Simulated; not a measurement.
## Single-point calculation of Sn15BO32 (charge −1) (part 1 of 3)

System: Sn15BO32 (defect cell, 48 atoms in the cell, total charge −1).
Method: DFT PBE, scalar-relativistic, plane waves, PAW, spin-polarised.

The structure derives from a Materials Project entry.

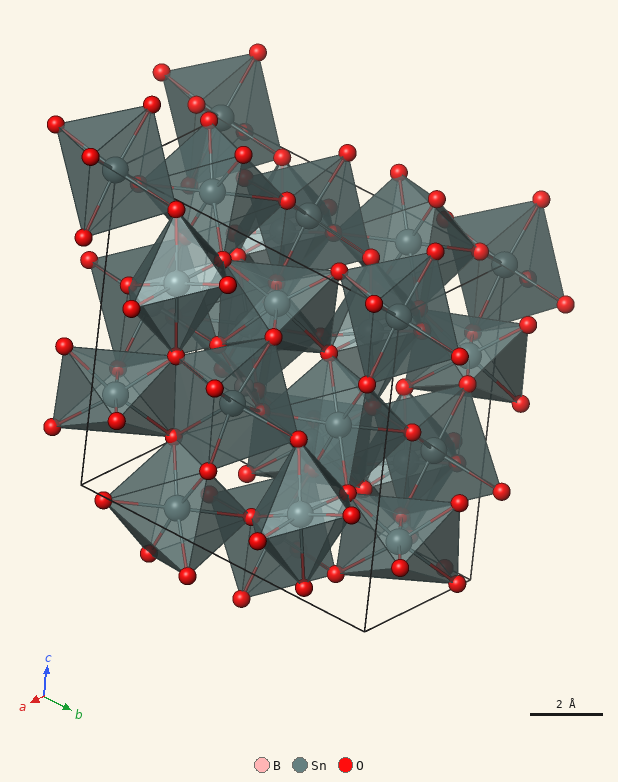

**Figure 1.** The structure (polyhedral view of the cell of the calculation, seen slightly off an axis; polyhedra are completed across the faces of the cell). An atom can appear more than once, as a periodic image.

**Input**
```yaml
crystal:
  lattice:
    - [-5.175256, 5.175256, 5.175256]
    - [5.175256, -5.175256, 5.175256]
    - [5.175256, 5.175256, -5.175256]
  atoms:
    - { symbol: B, position: [0.5501036136, 0.3569381874, 0.4026381416], spin: 0.2 }
    - { symbol: Sn, position: [-0.0002261928, 0.7421172181, 0.2520931036] }
    - { symbol: Sn, position: [0.0007820958, 0.2446917397, 0.7508137177] }
    - { symbol: Sn, position: [0.494767994, 0.741051882, 0.7442291411] }
    - { symbol: Sn, position: [0.7398096673, 0.2423253669, -0.0036019709] }
    - { symbol: Sn, position: [0.2486640691, 0.750885779, -0.00742976] }
    - { symbol: Sn, position: [0.2497460321, 0.2477383447, 0.4994932341] }
    - { symbol: Sn, position: [0.7428940024, 0.7505541575, 0.4957346021] }
    - { symbol: Sn, position: [0.7490947385, -0.0021269402, 0.2428399412] }
    - { symbol: Sn, position: [0.2535185927, 0.5015457641, 0.2459004105] }
    - { symbol: Sn, position: [0.2435815774, -0.0086536106, 0.7444517299] }
    - { symbol: Sn, position: [0.7607142592, 0.5064001404, 0.7698434942] }
    - { symbol: Sn, position: [-0.0048060836, -0.0045730382, -0.0068479611] }
    - { symbol: Sn, position: [0.4925814623, 0.4902982763, -0.0048781037] }
    - { symbol: Sn, position: [0.4949769664, -0.004826062, 0.48792935] }
    - { symbol: Sn, position: [-0.0359956576, 0.4629810259, 0.4674787715] }
    - { symbol: O, position: [0.0090720803, 0.0982163468, 0.2493067758] }
    - { symbol: O, position: [0.4965504666, 0.5975091467, 0.2439514951] }
    - { symbol: O, position: [0.4956436224, 0.0835447657, 0.7387478476] }
    - { symbol: O, position: [-0.0084986865, 0.5841817278, 0.7372504472] }
    - { symbol: O, position: [0.1038921092, 0.2500514238, 0.0035725862] }
    - { symbol: O, position: [0.5849242766, 0.7441370828, -0.0039164752] }
    - { symbol: O, position: [0.5954560425, 0.2702363866, 0.5020088279], spin: 0.2 }
    - { symbol: O, position: [0.064145507, 0.7303687316, 0.4936451795] }
    - { symbol: O, position: [0.2325129664, -0.0126490895, 0.069775513], spin: 0.3 }
    - { symbol: O, position: [0.7460898116, 0.4962168964, 0.0873656036] }
    - { symbol: O, position: [0.7441755249, -0.0003294586, 0.5885579064] }
    - { symbol: O, position: [0.2417027741, 0.490690268, 0.5727121507] }
    - { symbol: O, position: [0.7101606606, 0.1947879734, 0.1947543247], spin: 0.2 }
    - { symbol: O, position: [0.1646120967, 0.6650255368, 0.1582822882] }
    - { symbol: O, position: [0.1586905094, 0.1554802821, 0.6551147778] }
    - { symbol: O, position: [0.6692440176, 0.667868918, 0.6720952284] }
    - { symbol: O, position: [0.380860992, 0.3469718349, 0.3562394879], spin: 0.2 }
    - { symbol: O, position: [0.8390944027, 0.8388612461, 0.3370528253] }
    - { symbol: O, position: [0.8400549388, 0.3353870781, 0.8413342733] }
    - { symbol: O, position: [0.3482724357, 0.8446913248, 0.8416655114] }
    - { symbol: O, position: [0.2489361328, -0.0035996766, 0.4078286449] }
    - { symbol: O, position: [0.700254904, 0.4768322097, 0.403297507], spin: 0.2 }
    - { symbol: O, position: [0.7471288877, -0.0037458302, 0.9081321328] }
    - { symbol: O, position: [0.245549421, 0.497154149, 0.9034862381] }
    - { symbol: O, position: [0.4170389341, 0.2370235092, -0.0156342817], spin: 0.35 }
    - { symbol: O, position: [0.9090432327, 0.7515297656, 0.0091789838], spin: 0.05 }
    - { symbol: O, position: [0.9104657602, 0.23937357, 0.5033830708] }
    - { symbol: O, position: [0.4098519603, 0.7469258402, 0.4962769238] }
    - { symbol: O, position: [0.0069215024, 0.4212670227, 0.2406592263] }
    - { symbol: O, position: [0.5002841516, 0.9135660074, 0.245463007] }
    - { symbol: O, position: [0.5005648836, 0.4103952531, 0.7486078988] }
    - { symbol: O, position: [-0.0084102007, 0.9137462696, 0.7405980455] }
magnetization:
  spin_polarized: true
total_charge: -1
basis:
  ecutwfc: 420
  fft_grid_basis: typed
kpoints:
  mp_grid: { grid: [2, 2, 2] }
hamiltonian:
  xc: pbe
  pseudopotentials: { kind: paw }
scf:
  occupations: { method: gaussian, width: 0.05 }
output:
  forces: true
  stress: false
  eigenvalues: true
  bader: true
  write_density: true
  volumetric_format: npy
  populations: true
```

Hardware: 4 threads of Intel Xeon (Sapphire Rapids), 32 GiB of memory available, shared host.

Launched with:
```bash
dft run input.yaml --threads 4 --pin off --max-ram 10240MiB --backend cpu --events-out ev --progress --plain --runs-dir out
```

**Log**
```
Engine: dft, x86_64-unknown-linux-gnu
Pseudopotentials: kind: paw
Pseudopotential: B, paw, valence charge 3, recommended cutoff 420 eV (normal), B.paw
Pseudopotential: Sn, paw, valence charge 14, recommended cutoff 420 eV (normal), Sn.paw
Pseudopotential: O, paw, valence charge 6, recommended cutoff 420 eV (normal), O.paw
Functional definition: PBE
  parameter kappa = 0.804
  parameter beta = 0.06672455060314922
  exchange = pbe_x(kappa = kappa, mu = beta*pi^2/3)
  correlation = pbe_c(beta = beta)
Crystal: 48 atoms, lattice volume = 554.441 Å³
Basis set: ecut = 420 eV, 10833 PW (Γ), exchange–correlation on 120×120×120 points (8 copies of the dense FFT grid, shifted against one another)
Bands: 252, of which v1, the nominal top of the filled ones, is band 203 counted from 1 (202 counted from 0)
Symmetry: 1 space group operations
Space group: P1 (ITA 1), of the structure as read, at distance tolerance 8.2e-5 Å
Magnetic group: BNS 1.1 (UNI 1), of the structure as read, at distance tolerance 8.2e-5 Å
k-points: 8
Non-local potential: B, projectors of the file, l = 0: 2, l = 1: 2, l = 2: 1
Non-local potential: Sn, projectors of the file, l = 0: 2, l = 1: 2, l = 2: 2, l = 3: 2
Non-local potential: O, projectors of the file, l = 0: 2, l = 1: 2, l = 2: 1
PAW form: soft (Blöchl's): semilocal exchange-correlation on the pseudo side does not see the compensation charge
PAW one-centre angular grid: B, 110 points (default); XC on 64 Gauss nodes
PAW one-centre angular grid: Sn, 590 points (default); XC on 64 Gauss nodes
PAW one-centre angular grid: O, 110 points (default); XC on 64 Gauss nodes
Initial density: superposition of atomic densities (chi_scale 0.1, normalization cell, long waves kept (reshape's long-wave potential 0.26 eV rms))
Starting moments: Σ|m| = 1.7 μB on 8 of 48 sites
Initial wavefunctions: pseudopotential atomic-orbital guess
Functional: x = pbe(κ = 0.804, μ = 0.2195149727645171), c = pbe(β = 0.06672455060314922)
SCF iter   1: F=—  HF=-108664.400348 eV  |F-HF|=—  |Δ(HF+E_count)|=         —  Δρ=4.27e-2 (↑4.02e-2 ↓4.27e-2)  dr2=2.70e1  dr2_m=2.42e-1  M=0.000 μB ∫|m|=0.431 μB  β_m=0.30  ethr=3.10e-3  ⟨swp⟩=5.5  Hψ=15768  notcnv=0  defer=207
preconditioner: auto → Resta (q_TF=auto, 2.590 Å⁻¹)  ε∞=3.7  [insulator: Δε(μ)=0.305 eV  Ē_g=19.269 eV  σ=0.050 eV  W_gap=1.00  n_scr=176 (ndim 8)  ℏωp=31.8 eV  f_vac=0.002  D(μ)=0.00/eV (n_scr^D=0)  ε∞_Penn≈3.7]
spin=Collinear: Resta preconditioning applied to the charge; magnetization (m = ρ↑ − ρ↓) channel mixes plain (no charge-response kernel on spin).
SCF iter   2: F=—  HF=-108660.095839 eV  |F-HF|=—  |Δ(HF+E_count)|=    4.30e0  Δρ=2.75e-2 (↑2.68e-2 ↓2.75e-2)  dr2=9.78e0  dr2_m=1.12e-1  M=0.114 μB ∫|m|=0.381 μB  β_m=0.30  ethr=3.10e-3  ⟨swp⟩=3.0  Hψ=6555  notcnv=0  defer=683
preconditioner: auto → Kerker (q_TF=auto, 2.590 Å⁻¹)  [metal: Δε(μ)=0.036 eV  Ē_g=19.145 eV  σ=0.050 eV  W_gap=0.36  n_scr=176 (ndim 8)  ℏωp=31.8 eV  f_vac=0.002  D(μ)=4.14/eV (n_scr^D=12)]
spin=Collinear: Kerker preconditioning applied to the charge; magnetization (m = ρ↑ − ρ↓) channel mixes plain (no charge-response kernel on spin).
SCF iter   3: F=—  HF=-108658.362652 eV  |F-HF|=—  |Δ(HF+E_count)|=    1.73e0  Δρ=1.34e-2 (↑1.34e-2 ↓1.29e-2)  dr2=1.68e0  dr2_m=5.17e-2  M=0.250 μB ∫|m|=0.427 μB  β_m=0.30  ethr=2.41e-3  ⟨swp⟩=2.6  Hψ=5000  notcnv=0  defer=683
SCF iter   4: F=—  HF=-108658.127734 eV  |F-HF|=—  |Δ(HF+E_count)|=   2.35e-1  Δρ=3.89e-3 (↑3.35e-3 ↓3.89e-3)  dr2=1.29e-1  dr2_m=3.27e-2  M=0.185 μB ∫|m|=0.329 μB  β_m=0.30  ethr=4.15e-4  ⟨swp⟩=3.4  Hψ=8007  notcnv=0  defer=674
SCF iter   5: F=—  HF=-108658.149855 eV  |F-HF|=—  |Δ(HF+E_count)|=   2.21e-2  Δρ=2.59e-3 (↑2.59e-3 ↓2.48e-3)  dr2=6.48e-2  dr2_m=1.64e-2  M=0.235 μB ∫|m|=0.342 μB  β_m=0.30  ethr=3.17e-5  ⟨swp⟩=2.0  Hψ=4928  notcnv=0  defer=674
SCF iter   6: F=—  HF=-108658.172767 eV  |F-HF|=—  |Δ(HF+E_count)|=   2.29e-2  Δρ=1.86e-3 (↑1.85e-3 ↓1.86e-3)  dr2=3.84e-2  dr2_m=9.40e-3  M=0.233 μB ∫|m|=0.322 μB  β_m=0.30  ethr=1.60e-5  ⟨swp⟩=1.0  Hψ=3358  notcnv=0  defer=674
SCF iter   7: F=—  HF=-108658.186413 eV  |F-HF|=—  |Δ(HF+E_count)|=   1.36e-2  Δρ=1.19e-3 (↑1.09e-3 ↓1.19e-3)  dr2=7.65e-3  dr2_m=5.66e-3  M=0.222 μB ∫|m|=0.298 μB  β_m=0.30  ethr=9.46e-6  ⟨swp⟩=2.0  Hψ=4898  notcnv=0  defer=674
Mixer restart at iter 7: flushing history
spin-set hold released at iteration 7 (site moments contracting): the magnetisation degrees of freedom join the quasi-Newton model from the next iteration; the mixer history was flushed
SCF iter   8: F=—  HF=-108658.187473 eV  |F-HF|=—  |Δ(HF+E_count)|=   1.06e-3  Δρ=9.02e-4 (↑8.53e-4 ↓9.02e-4)  dr2=5.77e-3  dr2_m=3.40e-3  M=0.217 μB ∫|m|=0.282 μB  β_m=0.65  ethr=1.89e-6  ⟨swp⟩=1.0  Hψ=3358  notcnv=0  defer=674
preconditioner: auto → Resta (q_TF=auto, 2.590 Å⁻¹)  ε∞=3.8  [insulator: Δε(μ)=0.063 eV  Ē_g=18.879 eV  σ=0.050 eV  W_gap=0.57  n_scr=176 (ndim 8)  ℏωp=31.8 eV  f_vac=0.005  D(μ)=5.53/eV (n_scr^D=18)  ε∞_Penn≈3.8]
spin=Collinear: Resta preconditioning applied to the charge; magnetization (m = ρ↑ − ρ↓) channel mixes plain (no charge-response kernel on spin).
SCF iter   9: F=—  HF=-108658.188961 eV  |F-HF|=—  |Δ(HF+E_count)|=   1.49e-3  Δρ=2.51e-4 (↑2.28e-4 ↓2.51e-4)  dr2=1.13e-3  dr2_m=8.28e-5  M=0.203 μB ∫|m|=0.236 μB  β_m=0.68  ethr=1.42e-6  ⟨swp⟩=2.0  Hψ=5186  notcnv=0  defer=674
SCF iter  10: F=—  HF=-108658.188947 eV  |F-HF|=—  |Δ(HF+E_count)|=   1.48e-5  Δρ=2.61e-4 (↑1.08e-4 ↓2.61e-4)  dr2=5.96e-4  dr2_m=9.12e-5  M=0.188 μB ∫|m|=0.217 μB  β_m=0.68  ethr=2.78e-7  ⟨swp⟩=2.0  Hψ=5408  notcnv=0  defer=674
SCF iter  11: F=—  HF=-108658.188951 eV  |F-HF|=—  |Δ(HF+E_count)|=   4.77e-6  Δρ=1.07e-4 (↑9.98e-5 ↓1.07e-4)  dr2=2.62e-4  dr2_m=2.43e-6  M=0.195 μB ∫|m|=0.221 μB  β_m=0.59  ethr=1.47e-7  ⟨swp⟩=2.0  Hψ=4968  notcnv=0  defer=674
SCF iter  12: F=—  HF=-108658.188930 eV  |F-HF|=—  |Δ(HF+E_count)|=   2.17e-5  Δρ=8.29e-5 (↑3.38e-5 ↓8.29e-5)  dr2=4.77e-5  dr2_m=1.26e-5  M=0.187 μB ∫|m|=0.214 μB  β_m=0.61  ethr=6.45e-8  ⟨swp⟩=2.0  Hψ=4928  notcnv=0  defer=674
SCF iter  13: F=—  HF=-108658.188017 eV  |F-HF|=—  |Δ(HF+E_count)|=   9.13e-4  Δρ=4.44e-5 (↑2.91e-5 ↓4.44e-5)  dr2=2.33e-5  dr2_m=2.40e-6  M=0.188 μB ∫|m|=0.213 μB  β_m=0.53  ethr=1.18e-8  ⟨swp⟩=2.0  Hψ=5559  notcnv=0  defer=674
SCF iter  14: F=—  HF=-108658.188016 eV  |F-HF|=—  |Δ(HF+E_count)|=   9.54e-7  Δρ=2.43e-5 (↑9.12e-6 ↓2.43e-5)  dr2=3.75e-6  dr2_m=1.12e-6  M=0.187 μB ∫|m|=0.212 μB  β_m=0.58  ethr=5.74e-9  ⟨swp⟩=2.0  Hψ=4971  notcnv=0  defer=674
SCF iter  15: F=—  HF=-108658.188016 eV  |F-HF|=—  |Δ(HF+E_count)|=   4.16e-7  Δρ=9.90e-6 (↑6.41e-6 ↓9.90e-6)  dr2=8.39e-7  dr2_m=1.85e-7  M=0.187 μB ∫|m|=0.212 μB  β_m=0.56  ethr=9.24e-10  ⟨swp⟩=2.0  Hψ=4963  notcnv=0  defer=674
SCF iter  16: F=—  HF=-108658.188016 eV  |F-HF|=—  |Δ(HF+E_count)|=   1.07e-8  Δρ=3.13e-6 (↑1.96e-6 ↓3.13e-6)  dr2=5.88e-8  dr2_m=2.15e-8  M=0.187 μB ∫|m|=0.212 μB  β_m=0.75  ethr=2.46e-11  ⟨swp⟩=11.4  Hψ=21354  notcnv=0
SCF iter  17: F=—  HF=-108658.188016 eV  |F-HF|=—  |Δ(HF+E_count)|=   1.42e-8  Δρ=1.26e-6 (↑1.07e-6 ↓1.26e-6)  dr2=1.81e-8  dr2_m=2.34e-9  M=0.187 μB ∫|m|=0.212 μB  β_m=0.78  ethr=1.45e-11  ⟨swp⟩=3.1  Hψ=8912  notcnv=0
SCF iter  18: F=-108658.188016 eV  HF=-108658.188016 eV  |F-HF|=6.77e-9  |Δ(HF+E_count)|=   2.74e-9  Δρ=7.91e-7 (↑6.82e-7 ↓7.91e-7)  dr2=9.65e-9  dr2_m=2.80e-10  M=0.187 μB ∫|m|=0.211 μB  ethr=4.47e-12  ⟨swp⟩=3.0  Hψ=8757  notcnv=0
SCF 1 converged in 18 iterations: F = -108658.188016 eV  dr2 = 9.65e-9
  greatest PAW one-centre occupation: 0.996 electrons in one spin orbital (limit 2), on the Sn atom at site 9 (counted from 0), in its partial waves of l = 2
```

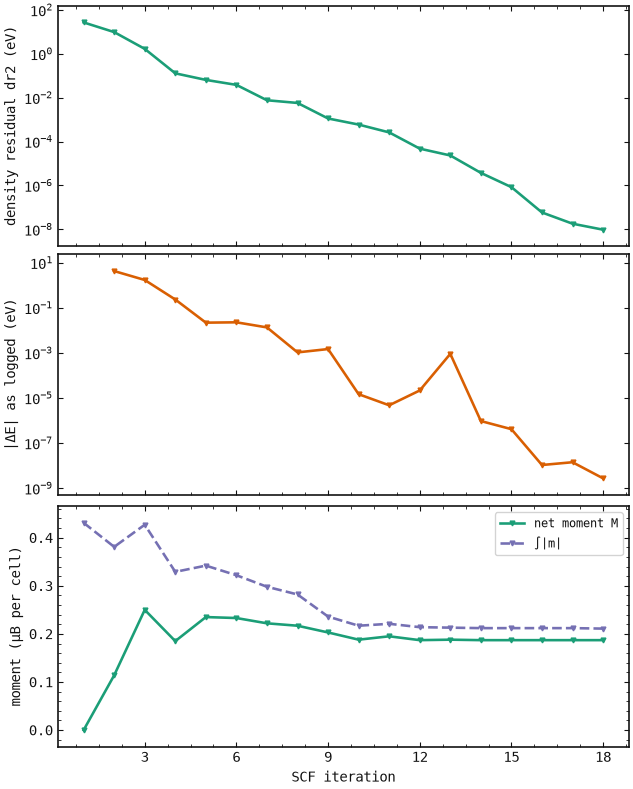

**Figure 2.** Convergence of the self-consistent field: density residual dr2, size of the energy change and magnetic moment against the SCF iteration. The residual falls at every step. The net moment goes from 0.0 to 0.2 μB per cell.

```
SCF converged after 18 iterations
Magnetization: 0.1867 μB (203.0933 up, 202.9067 down)
Absolute magnetization: 0.2113 μB (∫|ρ↑−ρ↓|, with the PAW one-centre terms)
Spin contamination: 0.0066 ħ² per cell (⟨S²⟩ above its minimum at these occupations)
```

The run behind this (48 atoms in its input) took 2.5 min (wall time) on 4 threads of Intel Xeon Platinum 8488C (Sapphire Rapids). The machine was shared, and the program was a development build.
